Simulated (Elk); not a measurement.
**Density-of-states calculation of Ga$_{2}$Pt (part 1 of 2)**

The run: density-of-states calculation of Ga$_{2}$Pt (Fm-3m, 3 atoms in the cell). Method and program: DFT, PBE, all-electron APW+lo, core hole, Dirac cores, scalar-relativistic bands, no spin polarisation (Elk 11.2.3 (patched build)).

The structure derives from an entry of the Crystallography Open Database. It belongs to a series of runs on one base structure; here: hole of 0.5 electron in 1s of atom 1 (Ga).

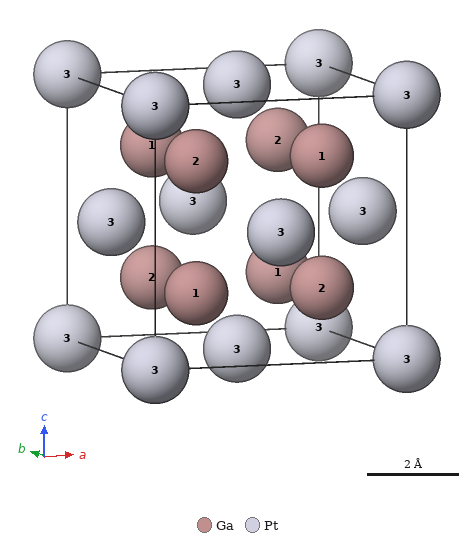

Figure 1. The structure as given in the input (spheres-only view of the cell 4 times as large as that of the calculation, set on its symmetry axes, seen slightly off an axis; atoms are numbered from 1 in the order of the input).

**The input (elk.in)**
```
tasks
  0
  10

xctype
  20

rgkmax
  7.0

gmaxvr
  12.0

lmaxapw
  8

lmaxo
  6

lmaxi
  3

nrmtscf
  1.5

nempty
  10

epspot
  1e-06

epsengy
  1e-05

maxscl
  120

lradstp
  4

swidth
  0.003

sppath
  './'

avec
  0.00000000000 5.58508556133 5.58508556133
  5.58508556133 0.00000000000 5.58508556133
  5.58508556133 5.58508556133 0.00000000000

atoms
  3
  'Ga_h1.in'
  1
  0.250000000000 0.250000000000 0.250000000000   0.000 0.000 0.000
  'Ga.in'
  1
  0.750000000000 0.750000000000 0.750000000000   0.000 0.000 0.000
  'Pt.in'
  1
  0.000000000000 0.000000000000 0.000000000000   0.000 0.000 0.000

ngridk
  8 8 8

wplot
  150 100 1
  -0.45 0.75
```

**Species file Ga.in**
```
 'Ga'                                       : spsymb
 'gallium'                                  : spname
  -31.0000                                  : spzn
   127097.2539                              : spmass
  0.359211E-06    2.1200    55.5610    500    : rminsp, rmt, rmaxsp, nrmt
  11                                        : nstsp
   1   0   1   2.00000  T                   : nsp, lsp, ksp, occsp, spcore
   2   0   1   2.00000  T
   2   1   1   2.00000  T
   2   1   2   4.00000  T
   3   0   1   2.00000  T
   3   1   1   2.00000  T
   3   1   2   4.00000  T
   3   2   2   4.00000  F
   3   2   3   6.00000  F
   4   0   1   2.00000  F
   4   1   1   1.00000  F
   1                                        : apword
    0.1500   0  F                           : apwe0, apwdm, apwve
   0                                        : nlx
   4                                        : nlorb
   0   2                                    : lorbl, lorbord
    0.1500   0  F                           : lorbe0, lorbdm, lorbve
    0.1500   1  F
   1   2                                    : lorbl, lorbord
    0.1500   0  F                           : lorbe0, lorbdm, lorbve
    0.1500   1  F
   2   2                                    : lorbl, lorbord
    0.1500   0  F                           : lorbe0, lorbdm, lorbve
    0.1500   1  F
   2   2                                    : lorbl, lorbord
    0.1500   0  F                           : lorbe0, lorbdm, lorbve
   -0.7036   0  T
```

**Species file Pt.in**
```
 'Pt'                                       : spsymb
 'platinum'                                 : spname
  -78.0000                                  : spzn
   355605.4401                              : spmass
  0.226455E-06    2.4700    42.0382    700    : rminsp, rmt, rmaxsp, nrmt
  22                                        : nstsp
   1   0   1   2.00000  T                   : nsp, lsp, ksp, occsp, spcore
   2   0   1   2.00000  T
   2   1   1   2.00000  T
   2   1   2   4.00000  T
   3   0   1   2.00000  T
   3   1   1   2.00000  T
   3   1   2   4.00000  T
   3   2   2   4.00000  T
   3   2   3   6.00000  T
   4   0   1   2.00000  T
   4   1   1   2.00000  T
   4   1   2   4.00000  T
   4   2   2   4.00000  T
   4   2   3   6.00000  T
   4   3   3   6.00000  F
   4   3   4   8.00000  F
   5   0   1   2.00000  T
   5   1   1   2.00000  F
   5   1   2   4.00000  F
   5   2   2   4.00000  F
   5   2   3   5.00000  F
   6   0   1   1.00000  F
   1                                        : apword
    0.1500   0  F                           : apwe0, apwdm, apwve
   0                                        : nlx
   7                                        : nlorb
   0   2                                    : lorbl, lorbord
    0.1500   0  F                           : lorbe0, lorbdm, lorbve
    0.1500   1  F
   1   2                                    : lorbl, lorbord
    0.1500   0  F                           : lorbe0, lorbdm, lorbve
    0.1500   1  F
   2   2                                    : lorbl, lorbord
    0.1500   0  F                           : lorbe0, lorbdm, lorbve
    0.1500   1  F
   3   2                                    : lorbl, lorbord
    0.1500   0  F                           : lorbe0, lorbdm, lorbve
    0.1500   1  F
   3   2                                    : lorbl, lorbord
    0.1500   0  F                           : lorbe0, lorbdm, lorbve
   -2.5235   0  T
   1   2                                    : lorbl, lorbord
    0.1500   0  F                           : lorbe0, lorbdm, lorbve
   -1.9151   0  T
   2   2                                    : lorbl, lorbord
    0.1500   0  F                           : lorbe0, lorbdm, lorbve
   -0.2143   0  T
```

Hardware: 1 thread of Intel Xeon @ 2.50GHz (Skylake/Cascade Lake), 32 GiB of memory available, shared host.

Launched with:
```bash
OMP_NUM_THREADS=1 elk
```

**Standard output**
```
┌─────────────────────────────────┐
│ Elk code version 11.2.3 started │
└─────────────────────────────────┘

Info(readinput): the functional depends on the density's gradient
 twice the muffin-tin radial points are taken where nrmtscf is not given

┌──────────────────┐
│ Current task : 0 │
└──────────────────┘

Info(findsymcrys): atomic basis shift (lattice) :
  0.7500000000      0.7500000000      0.7500000000
See GEOMETRY.OUT for new atomic positions

Warning(gndstate): core states of species 1 leak from the muffin-tin :   0.2337656406E-02

Warning(gndstate): core states of species 2 leak from the muffin-tin :   0.3233303518E-02

Warning(gndstate): core states of species 3 leak from the muffin-tin :   0.8922646625E-03

┌───────────────────┐
│ Current task : 10 │
└───────────────────┘

Info(writedos):
 Total density of states written to TDOS.OUT

 Partial density of states written to PDOS_Sss_Aaaaa.OUT
 for all species and atoms

 Spin-quantisation axis :    0.000000000       0.000000000       1.000000000

 Eigenvalues of a random matrix symmetrised with the site
 symmetries in the Yₗₘ basis written to ELMIREP.OUT for all
 species and atoms. Degenerate eigenvalues correspond to
 irreducible representations of each site symmetry group

 Interstitial density of states written to IDOS.OUT

 Fermi energy is at zero in plots

 DOS units are states/Hartree/unit cell

┌──────────────────┐
│ Elk code stopped │
└──────────────────┘
```

**INFO.OUT (set-up, first and last loops)**
```
┌─────────────────────────┐
│ Elk code version 11.2.3 │
└─────────────────────────┘

All units are atomic (Hartree, Bohr, etc.)

┌─────────────────────────────────────────────────┐
│ Ground-state run starting from atomic densities │
└─────────────────────────────────────────────────┘

Lattice vectors :
   0.000000000       5.585085561       5.585085561
   5.585085561       0.000000000       5.585085561
   5.585085561       5.585085561       0.000000000

Reciprocal lattice vectors :
 -0.5624967817      0.5624967817      0.5624967817
  0.5624967817     -0.5624967817      0.5624967817
  0.5624967817      0.5624967817     -0.5624967817

Unit cell volume      :    348.4331666
Brillouin zone volume :   0.7119018430

Muffin-tin inner radius fraction :   0.1000000000E-01

Nuclei treated as point charges

Species : 1 (Ga_h1)
 parameters loaded from : Ga_h1.in
 name : gallium
 nuclear charge    :   -31.00000000
 electronic charge :    31.00000000
 atomic mass :    127097.2539
 muffin-tin radius :    2.120000000
 number of radial points in muffin-tin :    749
 inner part over the whole radius :   0.9860343874E-02
 number on inner part of muffin-tin    :    533
 approximate nuclear radius :   0.7562051033E-04
 number of mesh points to nuclear radius :    270
 atomic positions (lattice), magnetic fields (Cartesian) :
  1 :   0.00000000  0.00000000  0.00000000    0.00000000  0.00000000  0.00000000

Species : 2 (Ga)
 parameters loaded from : Ga.in
 name : gallium
 nuclear charge    :   -31.00000000
 electronic charge :    31.00000000
 atomic mass :    127097.2539
 muffin-tin radius :    2.120000000
 number of radial points in muffin-tin :    749
 inner part over the whole radius :   0.9860343874E-02
 number on inner part of muffin-tin    :    533
 approximate nuclear radius :   0.7562051033E-04
 number of mesh points to nuclear radius :    270
 atomic positions (lattice), magnetic fields (Cartesian) :
  1 :   0.50000000  0.50000000  0.50000000    0.00000000  0.00000000  0.00000000

Species : 3 (Pt)
 parameters loaded from : Pt.in
 name : platinum
 nuclear charge    :   -78.00000000
 electronic charge :    78.00000000
 atomic mass :    355605.4401
 muffin-tin radius :    2.470000000
 number of radial points in muffin-tin :   1049
 inner part over the whole radius :   0.9773414922E-02
 number on inner part of muffin-tin    :    757
 approximate nuclear radius :   0.1029052813E-03
 number of mesh points to nuclear radius :    413
 atomic positions (lattice), magnetic fields (Cartesian) :
  1 :   0.75000000  0.75000000  0.75000000    0.00000000  0.00000000  0.00000000

Total number of atoms per unit cell :    3
Total muffin-tin volume :    142.9444722
 ratio of muffin-tin to unit cell volume :   0.4102493272

Spin treatment :
 spin-unpolarised

Number of Bravais lattice symmetries :   48
Number of crystal symmetries         :   24
Crystal has no inversion symmetry
Complex Hermitian eigensolver will be used

k-point grid :      8     8     8
k-point offset :    0.000000000       0.000000000       0.000000000
k-point set is reduced with full crystal symmetry group
Total number of k-points :       43

Muffin-tin radius times maximum |G+k| :    7.000000000
 using average radius
Maximum |G+k| for APW functions       :    3.129657228
Maximum (1/2)|G+k|²                   :    4.897377182
Maximum |G| for potential and density :    12.00000000
Constant for pseudocharge density :    7
 order of it for each species :   14  14  14
 order of it for pair densities of each species (exact exchange by exxq0 0: 14) :    8   8  12
Radial integration step length :    4

G-vector grid sizes :     32    32    32
Number of G-vectors :    10081

Maximum angular momentum used for
 APW functions            :    8
 outer part of muffin-tin :    6
 inner part of muffin-tin :    3

Total nuclear charge    :   -140.0000000
Total core charge       :    83.50000000
Total valence charge    :    56.50000000
Total excess charge     :    0.000000000
Total electronic charge :    140.0000000

Effective Wigner radius, rₛ :   0.8406869017

Number of empty states         :     30
Total number of valence states :     59
Total number of core states    :     84

Third-order local-orbitals added for an l without core states : T
Total number of local-orbitals :     76

Exchange-correlation functional :     20     0     0
 Perdew-Burke-Ernzerhof, Phys. Rev. Lett. 77, 3865 (1996)
 gradient requirement :    1
 generalised gradient approximation (GGA)

Smearing type :    3
 Fermi-Dirac
Smearing width :   0.3000000000E-02
Effective electronic temperature (K) :    947.3250744

Mixing type :    3
 Broyden mixing, J. Phys. A: Math. Gen. 17, L317 (1984)

Kohn-Sham potential initialised from atomic data

┌──────────────────────────────┐
│ Self-consistent loop started │
└──────────────────────────────┘

┌─────────────────┐
│ Loop number : 1 │
└─────────────────┘

Energies :
 Fermi                       :     0.19709936247866
 sum of occupied eigenvalues :     -13412.598655956
 electron kinetic            :      24871.869891124
 core electron kinetic       :      23776.329294552
 Coulomb                     :     -46514.364801298
 Coulomb potential           :     -37639.145707538
 nuclear-nuclear             :     -2083.9965833400
 electron-nuclear            :     -51266.942639771
 Hartree                     :      6836.5744218128
 Madelung                    :     -27694.791947529
 xc potential                :     -645.32283954263
 exchange                    :     -495.71957536622
 correlation                 :     -7.8500230741828
 electron entropic           :    -0.94688493621161E-03
 total energy                :     -22146.065455499
```

Run time: the Elk run behind this (3 atoms in its input) took 69 s of wall time on one thread of Intel Xeon Platinum 8259CL (Skylake/Cascade Lake). The machine was shared with other jobs, which can slow a run.
